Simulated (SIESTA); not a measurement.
# A series of single points on ZnSnO$_{3}$

System: ZnSnO$_{3}$ (R3c, 10 atoms in the cell).
Method: Kohn-Sham DFT of a periodic cell, PBEsol, PseudoDojo 0.4 standard, converted to PSML, no spin polarisation (SIESTA 5.4.2).

The 7 runs differ only in the geometry, by an even scaling of the cell at fixed fractional positions. The structure derives from a Materials Project entry.

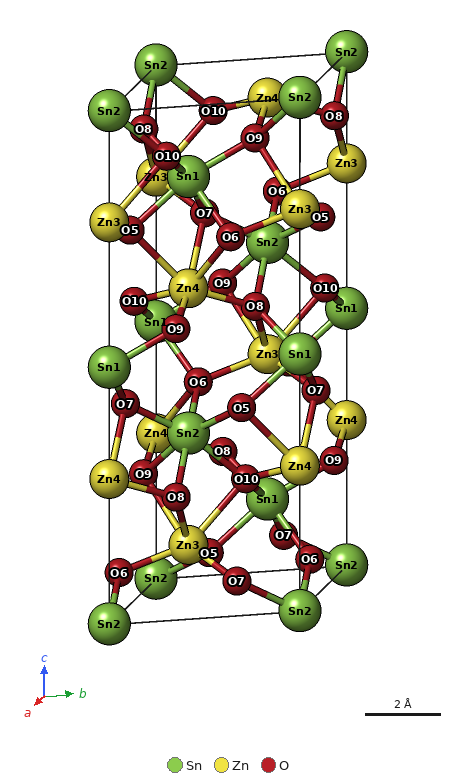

Figure 1. The structure of run 4 (ball-and-stick view of the cell 3 times as large as that of the calculation, set on its symmetry axes, seen slightly off an axis; atoms are numbered from 1 in the order of the input). An atom can appear more than once, as a periodic image.

### Input of run 4
```
SystemName                      ZnSnO3
SystemLabel                     ZnSnO3
NumberOfSpecies                 3
NumberOfAtoms                   10
%block ChemicalSpeciesLabel
  1  50 Sn
  2  30 Zn
  3   8 O
%endblock ChemicalSpeciesLabel

LatticeConstant                 1.0 Ang
%block LatticeVectors
     2.6754450381     1.5446689129     4.7414820938
    -2.6754450381     1.5446689129     4.7414820938
     0.0000000000    -3.0893378259     4.7414820938
%endblock LatticeVectors
AtomicCoordinatesFormat         Fractional
%block AtomicCoordinatesAndAtomicSpecies
     0.5018440000     0.5018440000     0.5018440000  1  Sn
     0.0018440000     0.0018440000     0.0018440000  1  Sn
     0.7840720000     0.7840720000     0.7840720000  2  Zn
     0.2840720000     0.2840720000     0.2840720000  2  Zn
     0.3927690000     0.1071060000     0.7128080000  3  O
     0.7128080000     0.3927690000     0.1071060000  3  O
     0.1071060000     0.7128080000     0.3927690000  3  O
     0.2128080000     0.6071060000     0.8927690000  3  O
     0.6071060000     0.8927690000     0.2128080000  3  O
     0.8927690000     0.2128080000     0.6071060000  3  O
%endblock AtomicCoordinatesAndAtomicSpecies

%block kgrid.MonkhorstPack
    4   0   0  0.0
    0   4   0  0.0
    0   0   4  0.0
%endblock kgrid.MonkhorstPack
XC.Functional                   GGA
XC.Authors                      PBEsol
PAO.BasisSize                   DZP
PAO.EnergyShift                 0.003 Ry
Mesh.Cutoff                     800 Ry
OccupationFunction              FD
ElectronicTemperature           0.05 eV
MaxSCFIterations                120
SCF.MustConverge                false
SCF.Mixer.Method                Pulay
SCF.Mixer.Weight                0.25
SCF.Mixer.History               8
SCF.DM.Tolerance                5.0e-05
SCF.H.Tolerance                 1.0e-03 eV
WriteForces                     true
Charge.Mulliken                 end
%block PAO.Basis
  Sn 4
  n=5 0 2
    6.406 0.000
  n=5 1 2
    8.599 0.000
  n=4 2 2
    3.767 0.000
  n=5 2 1
    8.599
  Zn 5
  n=3 0 2
    2.276 0.000
  n=4 0 2
    6.317 0.000
  n=3 1 2
    2.537 0.000
  n=4 1 1
    6.317
  n=3 2 2
    4.164 0.000
%endblock PAO.Basis
```

Command:
```bash
siesta ZnSnO3.fdf > ZnSnO3.out 2>&1
```

Run 5 differs from it as follows:
```diff
-     2.6754450381     1.5446689129     4.7414820938
-    -2.6754450381     1.5446689129     4.7414820938
-     0.0000000000    -3.0893378259     4.7414820938
+     2.6931637335     1.5548988065     4.7728835526
+    -2.6931637335     1.5548988065     4.7728835526
+     0.0000000000    -3.1097976131     4.7728835526
```

### Results, with one run withheld

```tsv
run	volume per atom (Å³)	free energy per atom, from the lowest run given (meV)	pressure (GPa)	gap on the mesh (eV)
1	11.052	11.76	8.60	1.47
2	11.287	2.65	3.92	1.31
3	11.522	0.00	0.03	1.16
4	11.757	2.53	−3.45	1.01
5	11.992	?	?	?
6	12.227	22.02	−9.49	0.75
7	12.462	37.80	−11.98	0.63
```

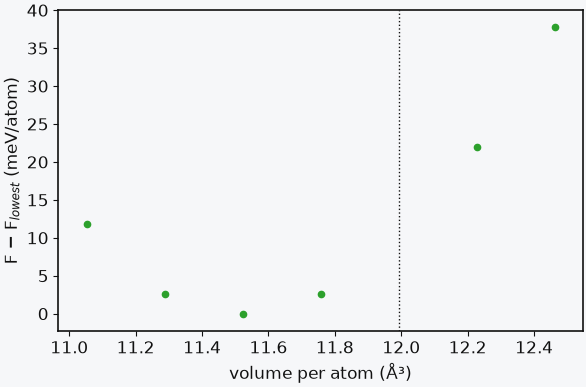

Figure 2. Free energy per atom of the runs given; the dotted line marks run 5.

What should run 5 give?

A cubic polynomial in V^(−2/3) (the Birch–Murnaghan form), fitted to the 6 runs given, misses them by at most 0.10 meV per atom. With x = V^(−2/3) − 0.19403 Å⁻², it reads F = 1.4564 − 1544.1 x + 3.8195e+05 x² + 7.3974e+05 x³ (meV per atom). At run 5 it gives 10.12 meV per atom, and the run itself gives 10.06. The slope of the fit gives a pressure −dF/dV of −6.69 GPa there, and the run prints −6.73 GPa. The fit has its minimum at 11.521 Å³ per atom, where V d²F/dV² gives 184 GPa. Cell shape and fractional positions are held, so this is the stiffness under even scaling; the relaxed bulk modulus wasn't computed. The gap on the mesh goes, without turning, from 1.47 eV in run 1 to 0.63 eV in run 7; run 5 has 0.88 eV. These are gaps of this functional on this mesh, which can miss the band edges; they aren't the measured gap.

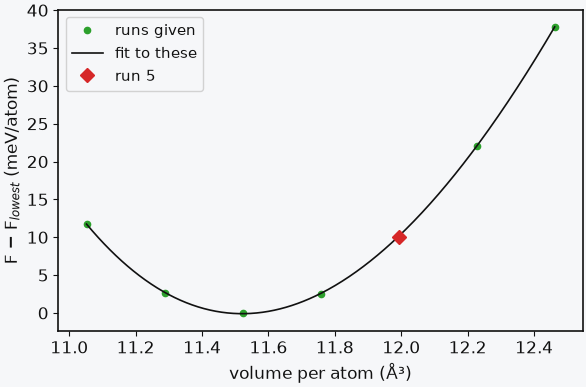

Figure 3. The fit and the withheld run.

### Some lines of the output (run 5)
```
[...]
outcell: Cell volume (Ang**3)        :    119.9215
stepf: Fermi-Dirac step function
siesta: Etot    =    -18245.079280
siesta: FreeEng =    -18245.226009
        iscf     Eharris(eV)        E_KS(eV)     FreeEng(eV)     dDmax    Ef(eV) dHmax(eV)
siesta: E_KS(eV) =           -18339.3264
siesta: E_KS - E_eggbox =    -18339.3264
siesta: Etot    =    -18339.326372
siesta: FreeEng =    -18339.326387
siesta:         Fermi =      -5.753085
siesta: Cell volume =        119.921479 Ang**3
    Orbital volume contribution        =           5.674990 eV
```

Notes: Points of doubt noted for this run: mulliken charges of long orbitals; valence orbitals made in semicore potential. With a small basis of atomic orbitals these values can differ much from converged plane-wave results.

Time and hardware: 7 timed runs behind this (PBEsol single point; inputs of 10 atoms) took 2.8 to 3.5 min of wall time each (median 3.1 min), on one thread of Arm Neoverse V1. The hosts were shared with other jobs, which can slow a run.
